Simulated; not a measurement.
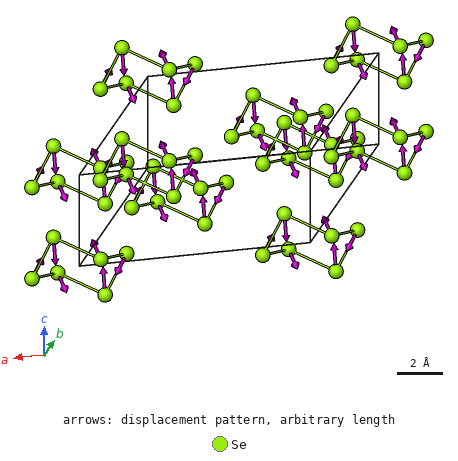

One vibrational mode of crystalline Se at the zone centre. The purple arrows are the displacements of the atoms (eigenvector over the root of the mass), of arbitrary overall length and sign. The picture is a ball-and-stick view of the conventional cell (3 times the calculation's cell), seen from a free direction. Lengths and directions refer to the drawn axes.

Theory: DFT PBEsol, scalar-relativistic, plane waves, PAW.

Input
```yaml
crystal:
  lattice:
    - [5.3514623836, 3.0896682477, 1.5222232904]
    - [-5.3514623836, 3.0896682477, 1.5222232904]
    - [0.0, -6.1793364955, 1.5222232902]
  atoms:
    - { symbol: Se, position: [0.3025245761, 0.1671748822, 0.9090848799] }
    - { symbol: Se, position: [0.9090848799, 0.3025245761, 0.1671748822] }
    - { symbol: Se, position: [0.1671748822, 0.9090848799, 0.3025245761] }
    - { symbol: Se, position: [0.6974754239, 0.8328251178, 0.0909151201] }
    - { symbol: Se, position: [0.0909151201, 0.6974754239, 0.8328251178] }
    - { symbol: Se, position: [0.8328251178, 0.0909151201, 0.6974754239] }
basis:
  ecutwfc: 420
kpoints:
  mp_grid: { grid: [6, 6, 6] }
hamiltonian:
  xc: pbesol
scf:
  occupations: { method: gaussian, width: 0.05 }
output:
  eigenvalues: true
phonons:
  method: fd
  supercell: [1, 1, 1]
  amplitude: 0.02
  eigenvectors: true
  dielectric: false
```

Run as
```bash
dft run input.yaml --threads 2 --pin off --max-ram 5120MiB --backend cpu --events-out ev --progress --plain --runs-dir out
```

Frequencies are those without the non-analytic (LO–TO) term.

Describe the mode and give its frequency.

Answer. This is the A_g mode at 22.3 meV, optical level 7 of 10, counted from below, Raman-active by symmetry. Atoms of one kind move against one another, with no net shift of their sublattice.

Timing: the PBEsol phonon run behind this took 3.4 min on 2 threads of Arm Neoverse V2, with a peak memory of 1 GiB. The host was shared, and the program was a development build.
